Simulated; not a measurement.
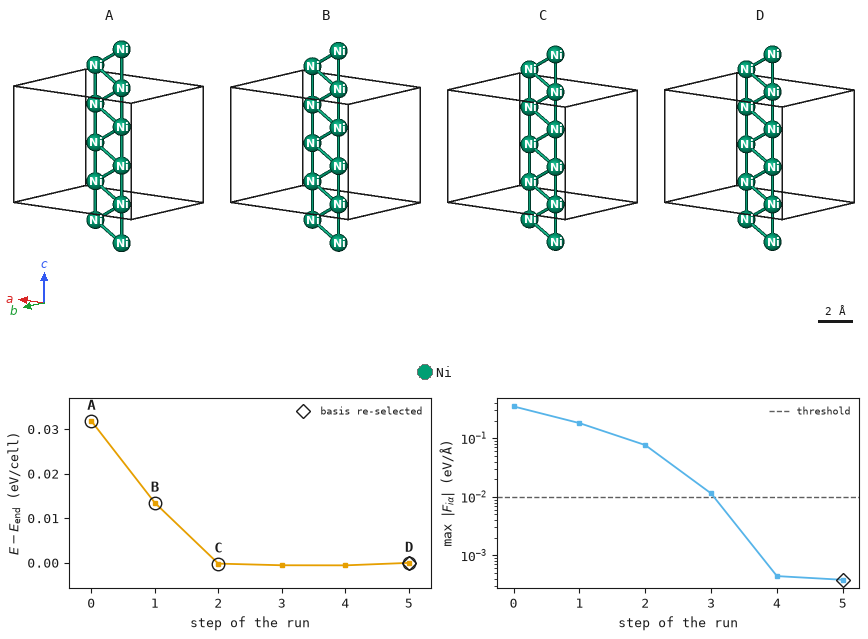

Frames of a relaxation of a wire of composition Ni, marked on the history of the run. Style: ball-and-stick. Shown: the 3 repeat of the cell, with the vacuum cut short, from a free direction.

Case: strip chain of atoms.

All numbers below come from DFT PBE, scalar-relativistic, plane waves, PAW.

Input file:
```yaml
crystal:
  lattice:
    - [11.0, 0.0, 0.0]
    - [0.0, 9.3, 0.0]
    - [0.0, 0.0, 2.3734927641]
  atoms:
    - { symbol: Ni, position: [0.4083986498, 0.5, 0.0], spin: 1.5 }
    - { symbol: Ni, position: [0.5916013502, 0.5, 0.5], spin: 1.5 }
basis:
  ecutwfc: 420
kpoints:
  mp_grid: { grid: [1, 1, 27] }
hamiltonian:
  xc: pbe
scf:
  occupations: { method: gaussian, width: 0.05 }
output:
  forces: true
  stress: true
  eigenvalues: true
  populations: true
  write_density: true
  write_potential: true
  elf: true
  volumetric_format: npy
magnetization:
  spin_polarized: true
relax:
  adjacent_minimum: "off"
  f_tol: 0.01
  max_steps: 45
  cell: { fix: [a, b, alpha, beta, gamma], stress_tol: 0.03 }
```

Launched with:
```bash
dft run input.yaml --threads 2 --pin off --max-ram 5120MiB --backend cpu --events-out ev --progress --plain --runs-dir out
```

Question: What happens along the run?

Answer: Over 4 accepted moves (5 points after the start) the energy falls by 31.9 meV per cell of the calculation. Largest force component: 0.35 eV/Å at the start, 0.00038 eV/Å at the end. The SCF was repeated once at an unchanged geometry on a basis and grid sized afresh for the cell, which shifted the energy by 0.6 meV per cell of the calculation at most. The largest moves relative to the structure's centre, 0.006 Å, are those of Ni1 and Ni2. Along the periodic axis the drawn cell goes c 7.120 → 6.890 Å (−3.2 %). Some distances before and after: Ni1–Ni1 2.373 → 2.297 Å, Ni1–Ni2 2.339 → 2.310 Å. The run took 14 s on 2 threads of AMD EPYC 9R45 96-Core Processor (Zen 5) (shared host), peak memory 0.62 GiB. Energy changes below include the shifts from bases selected anew. From step 0 to 1: energy −18.4 meV per cell of the calculation. From step 1 to 2: energy −13.7 meV per cell of the calculation. From step 2 to 5: energy +0.2 meV per cell of the calculation.

```tsv
step	E − E(0), meV/atom	largest force component, eV/Å	note
0	0.00	0.3501	
1	-9.20	0.1817	
2	-16.03	0.0765	
3	-16.22	0.0114	
4	-16.23	0.0004	
5	-15.95	0.0004	same geometry, new basis
```

Limits of the set-up: the k-point mesh may be coarse for a cell with partly filled bands.
